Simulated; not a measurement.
TaN: single-point calculation (part 2 of 2)

TaN (slab, 26 atoms in the cell); DFT PBE, scalar-relativistic, plane waves, PAW, no spin polarisation; cutoff 420 eV, 12×7×1 k-mesh, Gaussian smearing of 0.1 eV. The structure derives from an entry of the Crystallography Open Database. It belongs to a series of runs on one base structure; here: repeats removed: -2.

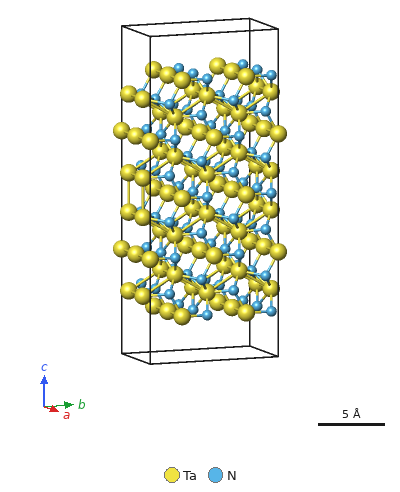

**Figure 1.** The structure as given in the input (ball-and-stick view of the 2 × 2 repeat of the cell, with the vacuum cut short, seen slightly off an axis). An atom can appear more than once, as a periodic image.

Log, continued
```
--- Forces (eV/Å), atoms counted from 1 ---
  atom   1  Ta     0.00000000     2.03612964     0.41861036
  atom   2  N      0.00000000    -1.42874527     1.45914060
  atom   3  Ta     0.00000000    -1.21587614    -2.03604461
  atom   4  N      0.00000000     0.54924780    -0.39186784
  atom   5  N      0.00000000    -0.06513399     0.55364524
  atom   6  Ta     0.00000000     0.27105522     0.05304364
  atom   7  Ta     0.00000000    -0.08679330    -0.10351329
  atom   8  N      0.00000000    -0.03973256     0.09001630
  atom   9  Ta     0.00000000    -0.02332287    -0.12743918
  atom  10  N      0.00000000     0.01669628     0.04509268
  atom  11  N      0.00000000    -0.00932158     0.06677066
  atom  12  Ta     0.00000000    -0.02304999    -0.06288731
  atom  13  Ta     0.00000000     0.04643596     0.00000002
  atom  14  N      0.00000000    -0.00875219    -0.00000014
  atom  15  Ta     0.00000000    -0.02304948     0.06288678
  atom  16  N      0.00000000    -0.00932211    -0.06677053
  atom  17  N      0.00000000     0.01669643    -0.04509325
  atom  18  Ta     0.00000000    -0.02332427     0.12744035
  atom  19  Ta     0.00000000    -0.08679055     0.10351427
  atom  20  N      0.00000000    -0.03973215    -0.09001575
  atom  21  Ta     0.00000000     0.27105435    -0.05304457
  atom  22  N      0.00000000    -0.06513442    -0.55364464
  atom  23  N      0.00000000     0.54924757     0.39186728
  atom  24  Ta     0.00000000    -1.21587575     2.03604445
  atom  25  Ta     0.00000000     2.03612962    -0.41861036
  atom  26  N      0.00000000    -1.42874527    -1.45914071
  max |Σ_I F_I| component: 8.99e-6 eV/Å
--- Stress (GPa, compression-positive) ---
       -1.203376       0.000000       0.000000
        0.000000      -5.039041      -0.000000
        0.000000      -0.000000      -1.458534
  P = ⅓ Tr σ = -2.5670 GPa (-25.670 kbar)
--- Band table (eV; the first three rows and the last of 28) ---
  k-point 0: bands = ["-59.6487", "-59.6376", "-59.6097", "-59.6069", "-59.4251", "-59.4251", "-59.1036", "-59.1036", "-59.0433", "-58.9465", "-58.9465", "-58.9058", "-58.9058", "-26.4922", "-26.4537", "-26.4175", "-26.3362", "-26.2942", "-26.1821", "-26.1791", "-26.1074", "-26.0652", "-26.0199", "-25.9988", "-25.9840", "-25.9299", "-25.9070", "-25.8522", "-25.8409", "-25.7448", "-25.7409", "-25.7241", "-25.7112", "-25.6981", "-25.6976", "-25.6759", "-25.6759", "-25.6736", "-25.6710", "-25.5704", "-25.5699", "-25.5247", "-25.5214", "-25.4188", "-25.4188", "-25.3183", "-25.3183", "-25.1001", "-24.9724", "-24.9724", "-24.8745", "-24.8745", "-8.3445", "-8.0164", "-7.6110", "-7.3317", "-6.6083", "-6.1908", "-5.9746", "-5.9281", "-5.8875", "-5.6469", "-5.6464", "-4.2250", "-4.2246", "0.6348", "0.9360", "1.3308", "1.3420", "1.9741", "2.1122", "2.5235", "2.6153", "3.0551", "3.1681", "3.3694", "3.4819", "3.5460", "3.7711", "4.0327", "4.0530", "4.0852", "4.1618", "4.3349", "4.3605", "4.3808", "4.5429", "4.8888", "4.9229", "5.0479", "5.0861", "5.1403", "5.3190", "5.3651", "5.5909", "5.6066", "5.6115", "5.8014", "5.8168", "5.9866", "6.0308", "6.0400", "6.3060", "6.4629", "6.5420", "6.6441", "6.6955", "7.0440", "7.1784", "7.5803", "7.7646", "7.8948", "7.8975", "8.0540", "8.5057", "8.7924", "9.3293", "9.5307", "9.5380", "9.8126", "9.9146", "10.2123", "10.5063", "10.5833", "10.6172", "10.8022", "10.8772", "11.1028", "11.3039", "11.3196", "11.3265", "11.5086", "11.6855", "11.7170", "11.7499", "11.8783", "12.0356", "12.0641", "12.2648", "12.2786", "12.4063", "12.4217", "12.5057"]
  k-point 1: bands = ["-59.6477", "-59.6364", "-59.6106", "-59.6081", "-59.4250", "-59.4250", "-59.1037", "-59.1037", "-59.0434", "-58.9465", "-58.9465", "-58.9059", "-58.9059", "-26.4824", "-26.4501", "-26.4265", "-26.3419", "-26.2946", "-26.1720", "-26.1704", "-26.1185", "-26.0626", "-26.0210", "-25.9937", "-25.9885", "-25.9269", "-25.9037", "-25.8549", "-25.8440", "-25.7473", "-25.7452", "-25.7291", "-25.7191", "-25.7045", "-25.7016", "-25.6753", "-25.6753", "-25.6484", "-25.6475", "-25.5799", "-25.5773", "-25.5243", "-25.5224", "-25.4252", "-25.4250", "-25.3187", "-25.3187", "-25.1004", "-24.9726", "-24.9726", "-24.8748", "-24.8748", "-8.2507", "-7.9307", "-7.5370", "-7.2673", "-6.6191", "-6.2381", "-6.0392", "-5.9655", "-5.9470", "-5.7363", "-5.7226", "-4.2075", "-4.2074", "0.7206", "1.0101", "1.4027", "1.4035", "1.8945", "2.0039", "2.3695", "2.4809", "2.8670", "3.0035", "3.3308", "3.4960", "3.6170", "3.7555", "4.0761", "4.0870", "4.1109", "4.1600", "4.3288", "4.4003", "4.4335", "4.5582", "4.8712", "4.9453", "5.1196", "5.1270", "5.2084", "5.2392", "5.4557", "5.5300", "5.5809", "5.5890", "5.7656", "5.8936", "5.8944", "6.0117", "6.0806", "6.1794", "6.5112", "6.5365", "6.6730", "6.6877", "7.0583", "7.0760", "7.4561", "7.5152", "7.8435", "7.8450", "7.9552", "8.4149", "8.8375", "8.9979", "9.6579", "9.7325", "10.0485", "10.3975", "10.6312", "10.6787", "10.6878", "10.7712", "10.8455", "10.9792", "11.0414", "11.1197", "11.1920", "11.4346", "11.4692", "11.5968", "11.6988", "11.8545", "11.9420", "11.9811", "12.2237", "12.3293", "12.3774", "12.4420", "12.4557", "12.6331"]
  k-point 2: bands = ["-59.6454", "-59.6332", "-59.6129", "-59.6112", "-59.4247", "-59.4247", "-59.1038", "-59.1038", "-59.0434", "-58.9466", "-58.9466", "-58.9059", "-58.9059", "-26.4794", "-26.4460", "-26.4292", "-26.3460", "-26.2793", "-26.1586", "-26.1463", "-26.1397", "-26.0798", "-26.0144", "-25.9968", "-25.9911", "-25.9191", "-25.8945", "-25.8619", "-25.8530", "-25.7523", "-25.7489", "-25.7371", "-25.7216", "-25.7025", "-25.6994", "-25.6737", "-25.6737", "-25.6160", "-25.6155", "-25.5945", "-25.5918", "-25.5370", "-25.5357", "-25.4332", "-25.4331", "-25.3196", "-25.3196", "-25.1010", "-24.9732", "-24.9732", "-24.8753", "-24.8753", "-7.9875", "-7.6925", "-7.3410", "-7.0817", "-6.7269", "-6.4474", "-6.1800", "-6.1087", "-6.0910", "-5.8885", "-5.8498", "-4.1686", "-4.1686", "0.9318", "1.1735", "1.4857", "1.5937", "1.8073", "1.8276", "2.0096", "2.1940", "2.4895", "2.7975", "3.0835", "3.5351", "3.5614", "3.8279", "4.0802", "4.1460", "4.1826", "4.1940", "4.3692", "4.5057", "4.5768", "4.6636", "4.7500", "5.0379", "5.0448", "5.2065", "5.2130", "5.3402", "5.4364", "5.4444", "5.5559", "5.6616", "5.7500", "5.8010", "5.8587", "5.9713", "6.1467", "6.1475", "6.4232", "6.4430", "6.7387", "6.8215", "6.9310", "6.9784", "7.2638", "7.4740", "7.7349", "7.7351", "7.7467", "8.0617", "8.4401", "8.5313", "9.9002", "9.9149", "10.6130", "10.6759", "10.9752", "10.9819", "11.0910", "11.1007", "11.1242", "11.3029", "11.3811", "11.4459", "11.4501", "11.4659", "11.6576", "11.7905", "11.8606", "11.9516", "12.0051", "12.1219", "12.4032", "12.4454", "12.4606", "12.4928", "12.4973", "12.5841"]
  k-point 27: bands = ["-59.6013", "-59.5882", "-59.5733", "-59.5730", "-59.3828", "-59.3828", "-59.0625", "-59.0625", "-59.0062", "-58.9104", "-58.9104", "-58.8686", "-58.8686", "-26.7181", "-26.6697", "-26.6539", "-26.6325", "-26.4529", "-26.4526", "-26.3345", "-26.2914", "-26.2699", "-26.1965", "-26.1041", "-26.1041", "-26.0829", "-26.0534", "-26.0339", "-25.9674", "-25.9629", "-25.9059", "-25.8860", "-25.8834", "-25.7133", "-25.6911", "-25.6866", "-25.6476", "-25.6476", "-25.6156", "-25.6156", "-25.5846", "-25.5841", "-25.5546", "-25.5544", "-25.5388", "-25.5387", "-25.4921", "-25.4921", "-25.4404", "-25.4404", "-25.4073", "-25.4073", "-6.6733", "-6.5548", "-6.5316", "-6.2417", "-6.1587", "-6.1223", "-6.0809", "-5.9958", "-5.9739", "-5.8529", "-5.8485", "-3.7096", "-3.7096", "1.1932", "1.3297", "1.4531", "2.0446", "2.0787", "2.1812", "2.1877", "2.2666", "2.3152", "2.3291", "2.3834", "2.4213", "2.4267", "2.4945", "2.8566", "2.9978", "3.0121", "3.1661", "3.2064", "3.5024", "3.5603", "3.7355", "3.7745", "3.9540", "4.1159", "4.4454", "4.4974", "4.9260", "4.9262", "5.3175", "5.3327", "5.6344", "5.7116", "5.7716", "5.8178", "6.4376", "6.4395", "6.6504", "6.7316", "6.8910", "7.3618", "7.3623", "7.4276", "7.5252", "7.7095", "7.9261", "7.9822", "8.2068", "8.7749", "8.8882", "9.4453", "9.4474", "10.2871", "10.3400", "10.9321", "11.0616", "11.1512", "11.1592", "11.3681", "11.4213", "11.6942", "11.8832", "12.0411", "12.0798", "12.4600", "12.5710", "12.6450", "12.7142", "12.7982", "12.9211", "12.9532", "13.0877", "13.1069", "13.2626", "13.2865", "13.4696", "13.5506", "13.6292"]
```

Summary

| quantity | value |
| --- | --- |
| outcome | converged |
| electrons treated | 234 |
| free energy | −134134.8413 eV |
| work function, top face | 4.02 eV |
| work function, bottom face | 4.02 eV |
| Fermi energy | 9.673 eV |
| gap on the k-point mesh | none (metallic) |
| work function (upper face) | 4.02 eV |
| largest force (length of the vector) | 2.371 eV/Å |
| hardware | 1 thread of Intel Xeon (Sapphire Rapids), 192 GiB of memory available, shared host |
| wall time | 3.8 min |
| peak memory | 1.6 GiB |

Notes

Spin–orbit coupling is left out, which matters for Ta.
